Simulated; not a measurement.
A series of calculations on ZrSi₂

Part 1: Relaxation

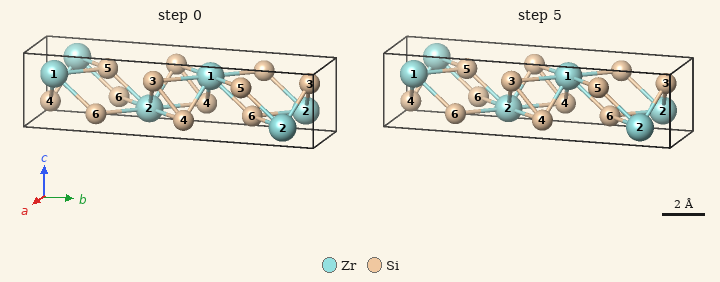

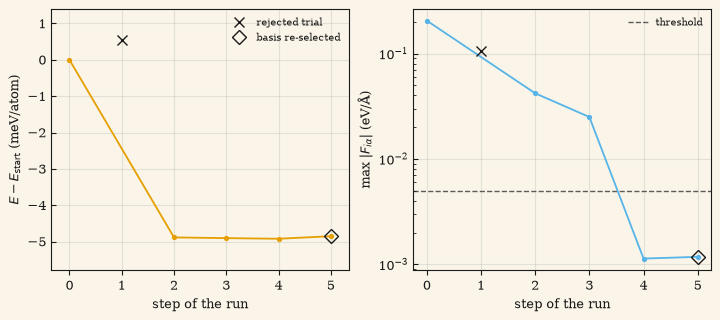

First and last geometry of a relaxation of crystalline ZrSi$_{2}$ (set up in Cmcm), with the history of the run. The picture is a ball-and-stick view of the conventional cell (2 times the calculation's cell), seen slightly off an axis. Lengths and directions refer to the drawn axes.

Level of theory: DFT PBEsol, scalar-relativistic, plane waves, PAW.

The input:
```yaml
crystal:
  lattice:
    - [1.853, -7.3675, 0.0]
    - [1.853, 7.3675, 0.0]
    - [0.0, 0.0, 3.672]
  atoms:
    - { symbol: Zr, position: [0.8946, 0.1054, 0.75] }
    - { symbol: Zr, position: [0.1054, 0.8946, 0.25] }
    - { symbol: Si, position: [0.5522, 0.4478, 0.75] }
    - { symbol: Si, position: [0.4478, 0.5522, 0.25] }
    - { symbol: Si, position: [0.2496, 0.7504, 0.75] }
    - { symbol: Si, position: [0.7504, 0.2496, 0.25] }
basis:
  ecutwfc: 420
kpoints:
  mp_grid: { grid: [10, 10, 10] }
hamiltonian:
  xc: pbesol
scf:
  occupations: { method: gaussian, width: 0.1 }
output:
  forces: true
  stress: true
  eigenvalues: true
relax:
  adjacent_minimum: "off"
  f_tol: 0.005
  max_steps: 80
  cell: { stress_tol: 0.05 }
```

Command:
```bash
dft run input.yaml --threads 1 --pin off --max-ram 2560MiB --backend cpu --events-out ev --progress --plain --runs-dir out
```

Read the history and describe the run.

It converged. The largest moves relative to the cell, 0.026 Å, are those of Si3 and Si4. Si3 goes along −b. By element the largest moves are Si 0.026 Å, Zr 0.010 Å. Cell: a 3.706 → 3.674 Å (−0.9 %), b 14.735 → 14.566 Å (−1.1 %), c 3.672 → 3.657 Å (−0.4 %). Volume −2.4 %. Among the contacts that change: Zr1–Si4 2.724 → 2.695 Å, Zr1–Si5 2.828 → 2.800 Å, Zr1–Si3 2.971 → 2.952 Å, Si3–Si4 2.395 → 2.411 Å. The space group stays Cmcm (No. 63). The energy falls by 4.9 meV per atom in 3 accepted moves (5 points after the start). The largest force component goes from 0.21 to 0.0012 eV/Å. Pressure: −2.88 GPa at the start and −0.01 GPa at the end. The line search rejected the trial step at point 1 of the run, counted from 0. The SCF was repeated once at an unchanged geometry on a basis and grid sized afresh for the cell, which shifted the energy by 0.1 meV per atom at most.

Part 2: A change

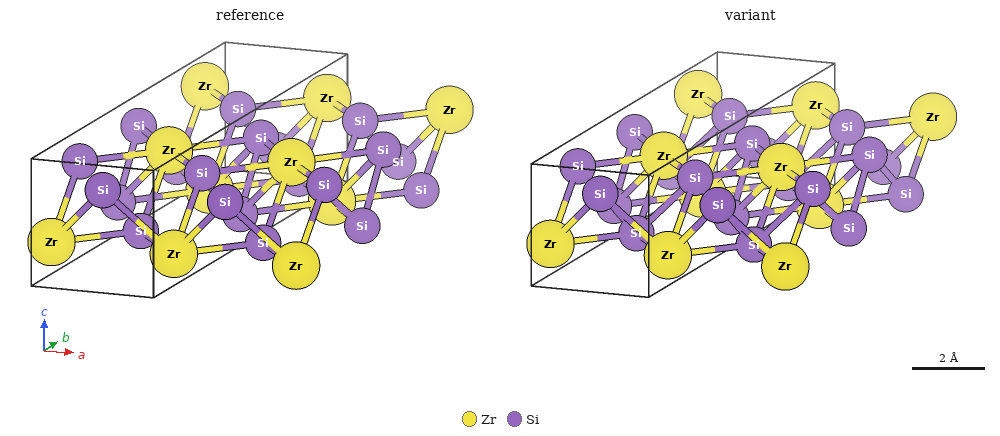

Left: solid ZrSi₂ (set up in Cmcm). Right: the same structure after one change, at the same scale. The picture is a ball-and-stick view of the cell of the calculation, repeated 2 × 1 × 1 with one cell outlined, seen slightly off an axis.

Level of theory: DFT PBEsol, scalar-relativistic, plane waves, PAW. Set-up: plane-wave cutoff 420 eV; k-point mesh 10 × 4 × 10; occupations gaussian; smearing width 0.1 eV; no spin polarisation.

Which change leads from the left to the right?

Answer. Equal strain along all axes, −4.0 %, is applied. The cell is then held and the atoms relaxed.

What does the change do?

Answer. Energy change: +115 meV per atom. The pressure goes from 0.0 to 21.8 GPa. The principal stresses (compression positive) are 24.3 GPa along c, 23.0 GPa along a, 17.9 GPa along b. The drawn cell changes as follows: a 3.674 → 3.527 Å (−4.0 %), b 14.566 → 13.983 Å (−4.0 %), c 3.657 → 3.510 Å (−4.0 %); the volume changes by −11.5 %. The largest moves relative to the cell, 0.026 Å, are those of Si atoms. By element the largest moves are Si 0.026 Å, Zr 0.015 Å. Some distances before and after: Si–Zr 2.695 → 2.577 Å, Si–Zr 2.952 → 2.843 Å, Si–Si 2.592 → 2.488 Å, Si–Zr 2.800 → 2.699 Å. The space group stays Cmcm (No. 63).

Part 3: Series

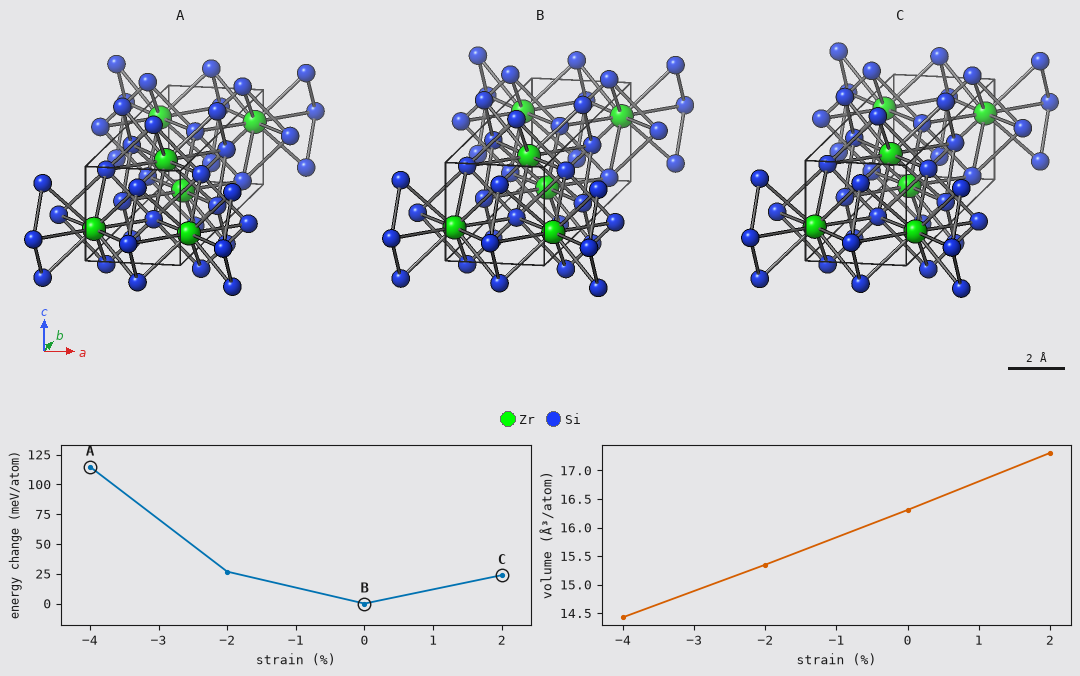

Members of a series of calculations on solid ZrSi$_{2}$ (set up in Cmcm), marked on the first curve. The picture is a ball-and-stick view of the cell of the calculation, seen slightly off an axis.

These are results of DFT PBEsol, scalar-relativistic, plane waves, PAW, not measurements. (plane-wave cutoff 420 eV; k-point mesh 10 × 4 × 10; occupations gaussian; smearing width 0.1 eV; no spin polarisation)

> Which kind of strain is it, and how does the structure respond?

Equal strain along all axes, cell held, atoms relaxed. A (strain −4.0 %): energy change 115 meV/atom, volume 14.43 Å³ per atom. B (strain 0.0 %): energy change 0.0 meV/atom, volume 16.31 Å³ per atom. C (strain 2.0 %): energy change 23.8 meV/atom, volume 17.31 Å³ per atom. The rest compares A with C. The volume changes by +19.9 %, with a 3.527 → 3.748 Å (+6.2 %), b 13.983 → 14.857 Å (+6.2 %), c 3.510 → 3.730 Å (+6.2 %). Some distances before and after: Si–Zr 2.577 → 2.755 Å, Si–Zr 2.843 → 3.008 Å, Si–Si 2.488 → 2.644 Å.

Part 4: Scan

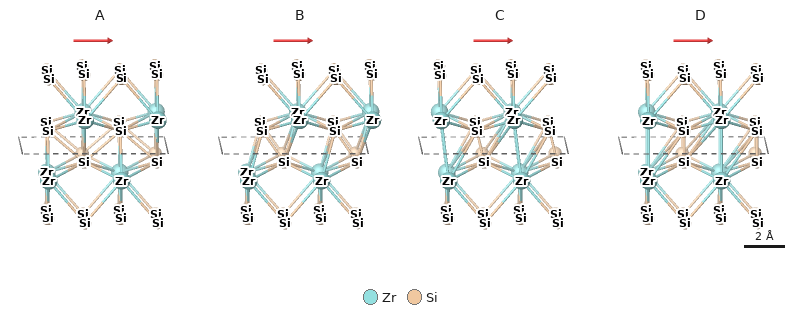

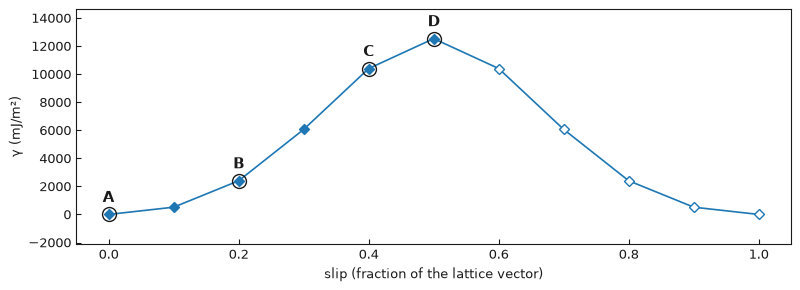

Energy scan for solid ZrSi$_{2}$ (Cmcm), in which the crystal above a cut along the (0 −1 0) plane of the conventional cell (between a plane of Si below and one of Si above, 1.57 Å apart) is slid rigidly by fractions of an in-plane lattice vector 3.66 Å long (a generalised stacking fault). One cut stands in each cell, which starts 14.6 Å high; nothing is relaxed, and the dashed outline marks the cut, the arrow on top the direction of slip. The lettered frames are marked on the plot. Hollow markers are points alike by symmetry, not computed again. A ball-and-stick model of the layers on both sides of the cut, seen from the side, nearly along the cut plane.

All numbers below come from DFT PBEsol, scalar-relativistic, plane waves, PAW. Settings: plane-wave cutoff 420 eV; k-point mesh 13 × 13 × 4; occupations gaussian; smearing width 0.15 eV; no spin polarisation. Energies (free energies at the smearing named) are counted from the relaxed crystal.

Q: Read off the main features of the energy profile.

A: The curve starts and ends at zero, since a full lattice vector restores the crystal. Its highest computed point is 12530 mJ/m² at slip 0.50, which the unstable stacking-fault energy of this rigid path equals or slightly exceeds. No local minimum shows among the points, so there is no metastable fault on this line. The path is symmetric about half-way. Relaxation across the fault would lower the values.

Part 5: Scan

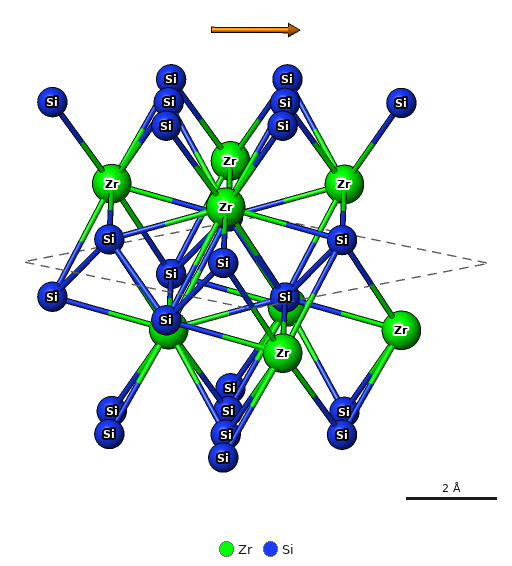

Energy scan for solid ZrSi2 (Cmcm), in which the crystal above a cut along the (0 −1 0) plane of the conventional cell (between a plane of Si below and one of Si above, 1.57 Å apart) is slid rigidly by fractions of an in-plane lattice vector 5.18 Å long (a generalised stacking fault). One cut stands in each cell, which starts 14.6 Å high; nothing is relaxed, and the dashed outline marks the cut, the arrow on top the direction of slip. The picture shows the perfect crystal around the cut (dashed). Style: ball-and-stick. Shown: the layers on both sides of the cut, from the side, nearly along the cut plane.

The calculation used DFT PBEsol, scalar-relativistic, plane waves, PAW. Settings: plane-wave cutoff 420 eV; k-point mesh 13 × 13 × 4; occupations gaussian; smearing width 0.15 eV; no spin polarisation. Energies (free energies at the smearing named) are counted from the relaxed crystal.

The input:
```yaml
crystal:
  lattice:
    - [-3.6742585517, 0.0, 0.0]
    - [0.0, 0.0, -3.6567655751]
    - [0.0, -14.565890029, 0.0]
  atoms:
    - { symbol: Zr, position: [0.0, 0.25, 0.8952826024] }
    - { symbol: Zr, position: [0.5, 0.25, 0.3952826024] }
    - { symbol: Zr, position: [0.0, 0.75, 0.1047173976] }
    - { symbol: Zr, position: [0.5, 0.75, 0.6047173976] }
    - { symbol: Si, position: [0.0, 0.25, 0.5539585034] }
    - { symbol: Si, position: [0.5, 0.25, 0.0539585034] }
    - { symbol: Si, position: [0.0, 0.75, 0.4460414966] }
    - { symbol: Si, position: [0.5, 0.75, 0.9460414966] }
    - { symbol: Si, position: [0.0, 0.25, 0.2502317899] }
    - { symbol: Si, position: [0.5, 0.25, 0.7502317899] }
    - { symbol: Si, position: [0.0, 0.75, 0.7497682101] }
    - { symbol: Si, position: [0.5, 0.75, 0.2497682101] }
basis:
  ecutwfc: 420
kpoints:
  mp_grid: { grid: [13, 13, 4] }
hamiltonian:
  xc: pbesol
scf:
  occupations: { method: gaussian, width: 0.15 }
output:
  forces: true
  stress: true
  eigenvalues: true
```

Run as
```bash
dft run input.yaml --threads 2 --pin off --max-ram 5120MiB --backend cpu --events-out ev --progress --plain --runs-dir out
```

**Give the energy at each point (the slip: 0.000, 0.167, 0.333, 0.500, 1.000).**

```
slip (fraction of the lattice vector)  γ (mJ/m²)
                                0.000          0
                                0.167       1777
                                0.333       1774
                                0.500         11
                                1.000          0
```

Points that are alike by symmetry were computed once.

The curve starts and ends at zero, since a full lattice vector restores the crystal. Its highest computed point is 1777 mJ/m² at slip 0.167. The points are too sparse to place its extrema closely. Relaxation across the fault would lower the values.

As a plot (hollow markers are points alike by symmetry):

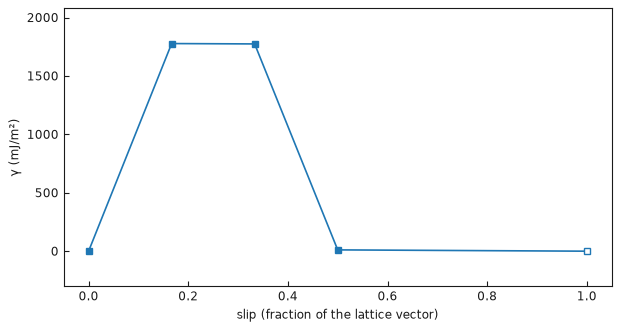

Wall time of the runs, where recorded: PBEsol single point (10 runs, 12 atoms), 22 to 84 s each on 1 to 2 threads; PBEsol relaxation (3 runs, 12 atoms), 4.2 to 6.1 min each on one thread; PBEsol cell relaxation (6 atoms), 9 min on one thread. They ran on various Arm Neoverse and Intel Xeon processors. This isn't a like-for-like benchmark. The hosts were shared, so the times are rough. The program was a development build.
